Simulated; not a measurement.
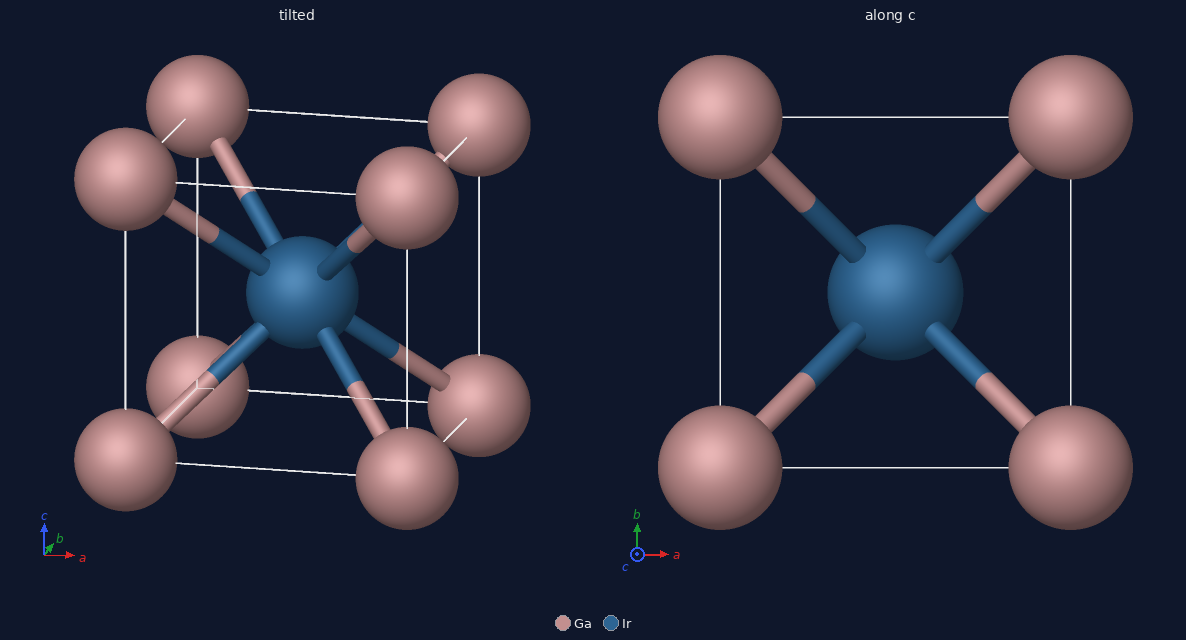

Drawn in the ball-and-stick manner and seen slightly off an axis and along the c axis. The wireframe shows the conventional unit cell.

Contacts drawn as bonds: Ga–Ir up to 2.93 Å (cut-off distances).

Question: What is the chemical formula?

Answer: GaIr. The cell holds 1 Ga, 1 Ir, counting shared atoms by their share.

Question: Name the space group.

Answer: Pm-3m (No. 221), with Ga on 1a and Ir on 1b.

Question: Which known structure type is this?

Answer: Caesium chloride (CsCl, B2) type.

Question: Describe the coordination of Ir.

Answer: Eight Ga in a cubic arrangement. Some metal-metal contacts may not be counted.

Question: Does the bonding give isolated units, chains, sheets or a framework?

Answer: The bonds build a three-dimensional framework.

The model was built from a structure based on an entry of the Crystallography Open Database. The cell was then strained or its atoms displaced on purpose. A calculation with the program used it as input.

At this level of theory the cell isn't at rest (compressed, at 7 GPa), so its distances can differ from those at equilibrium, the more so the softer the solid.

The PBE single point behind this (2 atoms in its input) took 5.1 s on one thread (processor not recorded). The program was a development build.
